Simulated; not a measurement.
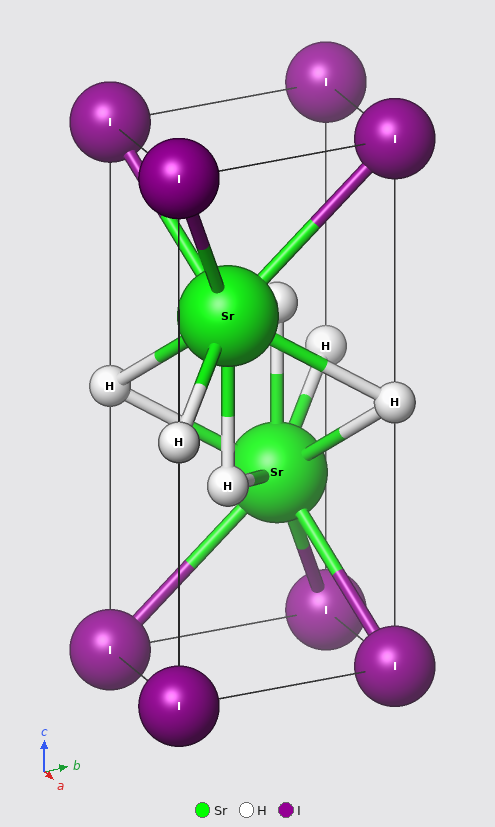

This ball-and-stick model is shown slightly off an axis. One conventional unit cell is outlined, and atoms on its boundary appear in each equivalent place.

Sr$_{2}$H$_{3}$I, space group P-3m1 (No. 164), a = 4.236 Å, b = 4.236 Å, c = 7.674 Å, α = 90.00°, β = 90.00°, γ = 120.00°. The initial geometry was a structure listed in the Materials Project. Earlier steps of the study, as a rule a relaxation of our own, may have changed the cell and positions, so they can lie some per cent off the listed ones. It was the input of a calculation with the program.

This one geometry was computed with an electronic-structure code (DFT, plane waves, PAW) at three levels of theory: r2SCAN, PBE and HSE06. It was relaxed beforehand with r2SCAN.

How does the band gap change with the level of theory?

Answer. PBE: a gap of 2.11 eV, indirect; r2SCAN: a gap of 2.65 eV, indirect; HSE06: a gap of 2.99 eV, indirect.

Collect the results in a table.

Answer.
| level | cutoff (eV) | k-mesh of the run's cell | gap (eV) | pressure (GPa) |
| --- | --- | --- | --- | --- |
| r2SCAN | 500 | 12×12×4 | 2.65 | 0.0 |
| PBE | 420 | 12×12×4 | 2.11 | 0.3 |
| HSE06 | 420 | 6×6×2 | 2.99 | -0.1 |

Gaps are taken on the k-mesh or band path of each run.

Wall-clock times with 6 atoms in the input: PBE single point, 4.1 s; r2SCAN single point, 10 s; HSE06 single point, 49 s. They ran on 4 threads of Arm Neoverse V1. Launch command: `dft run input.yaml --threads 4 --pin off --max-ram 4608MiB --backend cpu --events-out ev --progress --plain --runs-dir out`. Each time covers all that its run computed. The hosts were shared, and the program was a development build.
